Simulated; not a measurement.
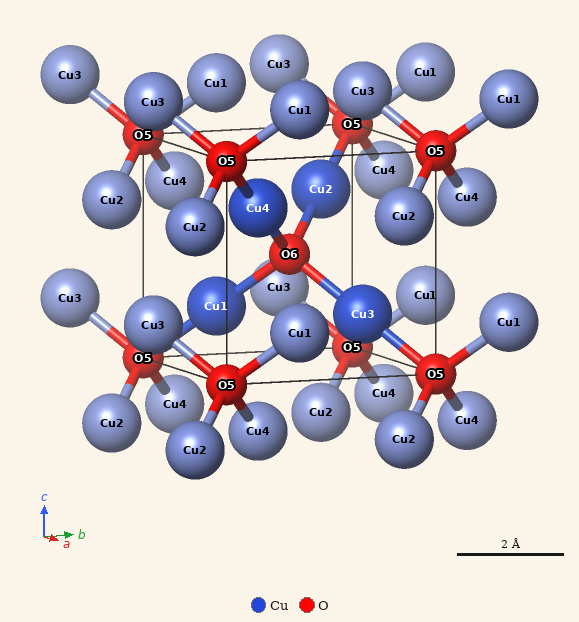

*The input geometry (ball-and-stick view of the cell of the calculation, seen slightly off an axis; neighbours outside the cell are drawn fainter; atoms are numbered from 1 in the order of the input). An atom can appear more than once, as a periodic image.*

Near neighbours in the periodic cell (some may lie outside the picture): Cu has 2 O at 1.86 Å; O has 4 Cu at 1.86 Å.

## Cu2O: single-point calculation

System: Cu2O (Pn-3m, 6 atoms in the cell).
Method: DFT PBEsol, scalar-relativistic, plane waves, PAW, no spin polarisation.

The structure derives from an entry of the Crystallography Open Database. Figures and captions count atoms from 1; the log counts them from 0 in places.

## The input
```yaml
crystal:
  lattice:
    - [4.2872781069, 0.0, 0.0]
    - [0.0, 4.2872781069, 0.0]
    - [0.0, 0.0, 4.2872781069]
  atoms:
    - { symbol: Cu, position: [0.25, 0.25, 0.25] }
    - { symbol: Cu, position: [0.25, 0.75, 0.75] }
    - { symbol: Cu, position: [0.75, 0.75, 0.25] }
    - { symbol: Cu, position: [0.75, 0.25, 0.75] }
    - { symbol: O, position: [0.0, 0.0, 0.0] }
    - { symbol: O, position: [0.5, 0.5, 0.5] }
basis:
  ecutwfc: 420
  ecutrho_ratio: 4
kpoints:
  mp_grid: { grid: [8, 8, 8] }
hamiltonian:
  xc: pbesol
scf:
  occupations: { method: gaussian, width: 0.05 }
output:
  forces: true
  stress: true
  eigenvalues: true
```

Hardware: 4 threads of Arm Neoverse V1, 24 GiB of memory available, shared host.

Launch command:
```bash
dft run input.yaml --threads 4 --pin off --max-ram 7168MiB --backend cpu --events-out ev --progress --plain --runs-dir out
```

## The program's output
```
Engine: dft, aarch64-unknown-linux-gnu
Pseudopotentials: kind: paw
Pseudopotential: Cu, paw, valence charge 19, recommended cutoff 420 eV (normal), Cu.paw
Pseudopotential: O, paw, valence charge 6, recommended cutoff 420 eV (normal), O.paw
Functional definition: PBEsol
  exchange = pbesol_x
  correlation = pbesol_c
Crystal: 6 atoms, lattice volume = 78.803 Å³
Basis set: ecut = 420 eV, 1551 PW (Γ), exchange–correlation on 60×60×60 points (8 copies of the dense FFT grid, shifted against one another)
Bands: 53, of which v1, the nominal top of the filled ones, is band 44 counted from 1 (43 counted from 0)
Symmetry: 48 space group operations
Space group: Pn-3m (ITA 224), of the structure as read, at distance tolerance 4.3e-5 Å
k-points: 35 of 512
Non-local potential: Cu, projectors of the file, l = 0: 3, l = 1: 2, l = 2: 3, l = 3: 1
Non-local potential: O, projectors of the file, l = 0: 2, l = 1: 2, l = 2: 1
PAW form: soft (Blöchl's): semilocal exchange-correlation on the pseudo side does not see the compensation charge
PAW frozen core: Cu, regenerated for the run's functional, and the local potential with it (the file was generated under x = pbe(κ = 0.804, μ = 0.2195149727645171), c = pbe(β = 0.06672455060314922))
PAW frozen core: O, regenerated for the run's functional, and the local potential with it (the file was generated under x = pbe(κ = 0.804, μ = 0.2195149727645171), c = pbe(β = 0.06672455060314922))
PAW one-centre angular grid: Cu, 590 points (default); XC on 64 Gauss nodes
PAW one-centre angular grid: O, 110 points (default); XC on 64 Gauss nodes
Initial density: superposition of atomic densities (neutral atoms: chi_scale 0, normalization atom), corrected by the library's trained network
Initial wavefunctions: pseudopotential atomic-orbital guess
Functional: x = pbesol(κ = 0.804, μ = 0.12345679012345678), c = pbesol(β = 0.046)
SCF iter   1: F=—  HF=-27473.932741 eV  |F-HF|=—  |Δ(HF+E_count)|=         —  Δρ=1.98e-2  dr2=2.05e-1  ethr=1.77e-3  ⟨swp⟩=6.1  Hψ=6778  notcnv=0  defer=5
preconditioner: auto → Resta (q_TF=auto, 2.779 Å⁻¹)  ε∞=11.3  [insulator: Δε(μ)=0.450 eV  Ē_g=9.744 eV  σ=0.050 eV  W_gap=1.00  n_scr=26 (ndim 8)  ℏωp=31.3 eV  f_vac=0.023  D(μ)=0.00/eV (n_scr^D=0)  ε∞_Penn≈11.3]
SCF iter   2: F=—  HF=-27473.899770 eV  |F-HF|=—  |Δ(HF+E_count)|=   3.30e-2  Δρ=9.84e-3  dr2=3.93e-2  ethr=2.32e-4  ⟨swp⟩=2.2  Hψ=3280  notcnv=0  defer=102
SCF iter   3: F=—  HF=-27473.885352 eV  |F-HF|=—  |Δ(HF+E_count)|=   1.44e-2  Δρ=3.96e-3  dr2=8.41e-3  ethr=4.46e-5  ⟨swp⟩=3.0  Hψ=3493  notcnv=0  defer=67
automatic band count: iteration 3 solves 52 bands in place of 53: the levels show a gap, and the empty bands left out lie too high to hold charge; the band table lists the bands solved (type scf.n_extra_bands for more)
SCF iter   4: F=—  HF=-27473.884022 eV  |F-HF|=—  |Δ(HF+E_count)|=   1.33e-3  Δρ=1.35e-3  dr2=1.26e-3  ethr=9.55e-6  ⟨swp⟩=1.7  Hψ=2012  notcnv=0  defer=67
SCF iter   5: F=—  HF=-27473.883830 eV  |F-HF|=—  |Δ(HF+E_count)|=   1.92e-4  Δρ=3.82e-4  dr2=6.86e-5  ethr=1.43e-6  ⟨swp⟩=2.2  Hψ=2331  notcnv=0  defer=67
SCF iter   6: F=—  HF=-27473.883759 eV  |F-HF|=—  |Δ(HF+E_count)|=   7.06e-5  Δρ=7.56e-5  dr2=3.81e-6  ethr=7.79e-8  ⟨swp⟩=2.0  Hψ=2618  notcnv=0  defer=67
SCF iter   7: F=—  HF=-27473.883759 eV  |F-HF|=—  |Δ(HF+E_count)|=   1.86e-7  Δρ=3.96e-5  dr2=9.88e-7  ethr=4.33e-9  ⟨swp⟩=2.1  Hψ=2709  notcnv=0  defer=67
SCF iter   8: F=-27473.883759 eV  HF=-27473.883759 eV  |F-HF|=1.81e-9  |Δ(HF+E_count)|=   1.99e-8  Δρ=3.45e-6  dr2=8.62e-9  ethr=1.14e-10  ⟨swp⟩=6.0  Hψ=6963  notcnv=0
SCF 1 converged in 8 iterations: F = -27473.883759 eV  dr2 = 8.62e-9
  greatest PAW one-centre occupation: 1.000 electrons in one spin orbital (limit 2), on the Cu atom at site 3 (counted from 0), in its partial waves of l = 0
```

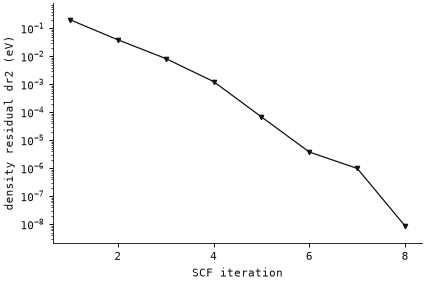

*Convergence of the self-consistent field: density residual dr2 against the SCF iteration.*

The residual falls at every step.

```
SCF converged after 8 iterations
Free energy (F): -27473.883759 eV
Harris-Foulkes:  -27473.883759 eV  (|F-HF|=1.81e-9)
Internal energy: -27473.883759 eV  (E = F + TS)
E sigma→0 (E₀):  -27473.883759 eV
Fermi energy:    10.726770 eV
--- Per-component energies (eV) ---
  E_band       = -1862.038708
  E_kinetic    = 1541.759680
  E_local      = -19866.440893  (includes V_loc(G=0)·N_el)
  E_nonlocal   = 1685.180330
  E_hartree    = 8655.236303
  E_xc         = -492.948290
  E_vxc        = -636.853703  (∫ρ·V_xc dr)
  E_paw        = -6825.255678  (= ΣΔE_a)
  E_vpaw       = -1896.170381  (= ΣTr[D̂ρ^β])
  E_aug_tail   = 0.005425  (compensation charges beyond the density's cutoff)
  E_ewald      = -12172.316019
  E_core_change = 0.895385  (= ΣΔE_core)
  E_smearing   = -0.000000  (= −TS)
  E_closure    = 0.000000  (closes the sum)
  Σ components = -27473.883759   (vs F -27473.883759, Δ=0.00e0)
--- Forces (eV/Å), atoms counted from 1 ---
  atom   1  Cu     0.00000000    -0.00000000    -0.00000000
  atom   2  Cu     0.00000000    -0.00000000    -0.00000000
  atom   3  Cu     0.00000000    -0.00000000     0.00000000
  atom   4  Cu     0.00000000    -0.00000000     0.00000000
  atom   5  O     -0.00000000     0.00000000     0.00000000
  atom   6  O      0.00000000     0.00000000    -0.00000000
  max |Σ_I F_I| component: 9.25e-18 eV/Å
--- Stress (GPa, compression-positive) ---
       -5.374763       0.000000       0.000000
        0.000000      -5.374763       0.000000
        0.000000       0.000000      -5.374763
  P = ⅓ Tr σ = -5.3748 GPa (-53.748 kbar)
--- Band table (eV; the first three rows and the last of 35) ---
  k-point 0: bands = ["-101.1938", "-101.1924", "-101.1924", "-101.1924", "-58.9041", "-58.8909", "-58.8909", "-58.8909", "-58.6649", "-58.6649", "-58.6578", "-58.6578", "-58.6578", "-58.6547", "-58.6547", "-58.6547", "-9.4867", "-8.7552", "3.3151", "3.3151", "3.3151", "5.6796", "5.7233", "5.7233", "5.7233", "7.5576", "7.5576", "7.6703", "7.6703", "7.6703", "8.5482", "8.5482", "8.6518", "8.6518", "8.6518", "8.7966", "8.7966", "8.7966", "8.9919", "8.9919", "8.9919", "10.4960", "10.4960", "10.4960", "10.9516", "11.7092", "11.7092", "18.2471", "18.2471", "18.2471", "19.6683", "19.6683"]
  k-point 1: bands = ["-101.1938", "-101.1925", "-101.1924", "-101.1924", "-58.9036", "-58.8914", "-58.8909", "-58.8909", "-58.6646", "-58.6645", "-58.6581", "-58.6577", "-58.6577", "-58.6551", "-58.6548", "-58.6548", "-9.4584", "-8.7824", "3.3528", "3.3725", "3.3725", "5.2832", "5.5719", "5.5719", "6.0371", "7.5844", "7.6511", "7.6721", "7.7861", "7.7861", "8.5408", "8.5591", "8.6188", "8.6790", "8.6790", "8.7540", "8.8216", "8.8216", "8.9007", "8.9769", "8.9769", "9.9233", "10.4579", "10.4579", "11.0876", "11.9593", "12.3212", "17.9230", "18.1727", "18.1727", "18.8309", "19.2963"]
  k-point 2: bands = ["-101.1936", "-101.1926", "-101.1924", "-101.1924", "-58.9022", "-58.8928", "-58.8908", "-58.8908", "-58.6639", "-58.6634", "-58.6589", "-58.6575", "-58.6575", "-58.6562", "-58.6550", "-58.6550", "-9.3781", "-8.8602", "3.4687", "3.5358", "3.5358", "4.8108", "5.2254", "5.2254", "6.3544", "7.6495", "7.6657", "7.8482", "8.0238", "8.0238", "8.5200", "8.5208", "8.5416", "8.5901", "8.6824", "8.6824", "8.8085", "8.9070", "8.9070", "8.9945", "8.9945", "9.1660", "10.3487", "10.3487", "11.4763", "12.6133", "13.0351", "17.3859", "17.6931", "17.9935", "17.9935", "18.6600"]
  k-point 34: bands = ["-101.1929", "-101.1928", "-101.1928", "-101.1928", "-58.9046", "-58.8907", "-58.8907", "-58.8907", "-58.6642", "-58.6642", "-58.6642", "-58.6551", "-58.6551", "-58.6549", "-58.6549", "-58.6549", "-9.3095", "-8.8318", "3.4076", "3.4076", "3.4076", "4.8483", "4.8483", "4.8483", "7.3370", "7.3370", "7.3370", "8.0448", "8.0448", "8.2782", "8.2782", "8.2782", "8.6062", "8.6062", "8.6062", "8.8083", "8.8083", "8.8083", "8.9394", "8.9394", "9.5060", "9.9450", "9.9450", "9.9450", "12.8942", "12.8942", "12.8942", "15.2697", "15.2697", "15.2697", "17.3906", "17.9322"]
```

## Results in brief

| quantity | value |
| --- | --- |
| outcome | converged |
| space group (tolerance 0.01 Å) | Pn-3m (224) |
| electrons treated | 88 |
| free energy | −27473.8838 eV |
| Fermi energy | 10.727 eV |
| gap on the k-point mesh | 0.46 eV |
| pressure | −5.37 GPa |
| largest force (length of the vector) | under 0.001 eV/Å |
| wall time | 2.3 s (CPU time 8.5 s) |
| peak memory | 0.45 GiB |

## Notes

The cell is under a tension of 5.4 GPa at this level, so it is not at its equilibrium volume.
